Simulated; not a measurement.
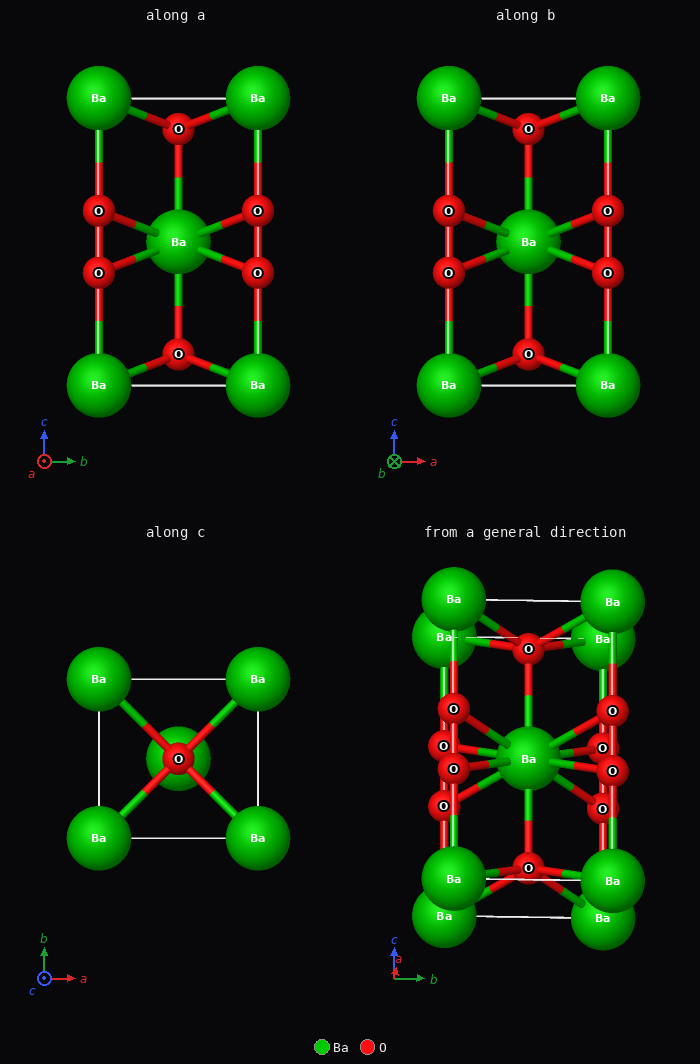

View along the a axis, along the b axis, along the c axis and from a general direction, drawn as a ball-and-stick model. The edges of the conventional unit cell are marked.

The cell measures a = 3.835 Å, b = 3.835 Å, c = 6.924 Å, α = 90.00°, β = 90.00°, γ = 90.00°.

### What is the formula unit?

BaO2. The cell holds 2 Ba, 4 O, counting shared atoms by their share.

### To which lattice type does it belong?

Body-centred tetragonal.

### Which of the 230 space groups is it?

I4/mmm (No. 139), with Ba on 2a and O on 4e.

The cell started as a structure as deposited in the Crystallography Open Database. Earlier steps of the study may have refined or changed the cell and positions. The program was used for an electronic-structure calculation on it.

The PBE single point behind this (3 atoms in its input) took 5.3 s on one thread (processor not recorded). The program was a development build.
